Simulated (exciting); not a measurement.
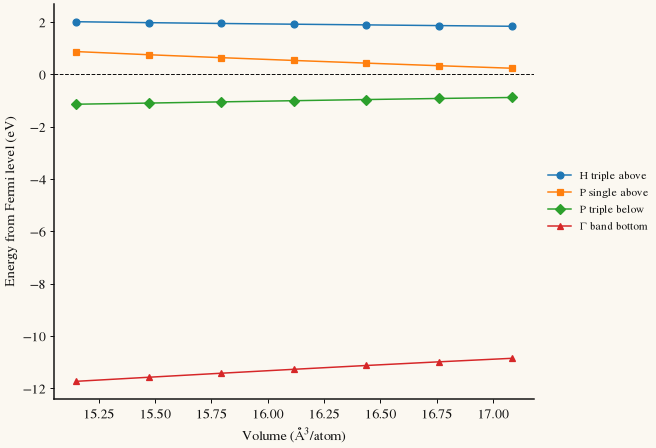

Levels at named k points against volume, from the Fermi level of each run. Each is named by its point, its degeneracy (spin aside) and its side of the Fermi level at the middle volume, where it is the nearest level on that side; the band bottom is the lowest valence level above the core-like shells.

System: bcc Al, space group Im-3m (No. 229), 1 atom in the primitive cell. The cell is scaled at fixed shape and fractional positions; at the middle volume, cubic a = 3.182 Å. Level of theory: PBEsol, all-electron LAPW+lo, shipped species files, valence relativity iora*, no spin polarisation, no spin-orbit coupling, 12×12×12 k mesh, Fermi-Dirac smearing of 0.05 eV; code exciting.

Question: How does each level move against the Fermi level from 15.15 Å³/atom to 17.08 Å³/atom?

Answer: H triple above goes from +2.02 to +1.84 eV, P single above goes from +0.87 to +0.24 eV, P triple below goes from −1.14 to −0.88 eV and Γ band bottom goes from −11.73 to −10.85 eV.

Question: How does the occupied bandwidth scale with volume?

Answer: The Fermi level lies 11.73 eV above the band bottom at the smallest volume and 10.85 eV at the largest, a power law of about V^−0.65; free electrons give V^−0.67, and a width of 11.9 eV for 3 electrons an atom at the middle volume, against 11.3 eV here.

Question: Does any of these levels cross the Fermi level?

Answer: No: each stays on its side over the whole range; the nearest approach is 0.24 eV.

```csv
volume,H triple above (eV),P single above (eV),P triple below (eV),Γ band bottom (eV)
15.15 Å³/atom,2.02,0.87,−1.14,−11.73
15.47 Å³/atom,1.98,0.75,−1.09,−11.58
15.79 Å³/atom,1.95,0.64,−1.05,−11.42
16.12 Å³/atom,1.92,0.53,−1.00,−11.27
16.44 Å³/atom,1.89,0.43,−0.96,−11.13
16.76 Å³/atom,1.87,0.33,−0.92,−10.99
17.08 Å³/atom,1.84,0.24,−0.88,−10.85
```

This isn't the form of Al at room conditions, which is fcc. The Fermi level is that of this mesh and smearing.

Wall time of the runs: PBEsol equation of state (6 runs), 14 to 15 s each; PBEsol single point, 22 s. They ran on one thread of Arm Neoverse V1. Launch command: `OMP_NUM_THREADS=1 exciting_smp`. This isn't a like-for-like benchmark. The hosts were shared with other jobs, which can slow a run.
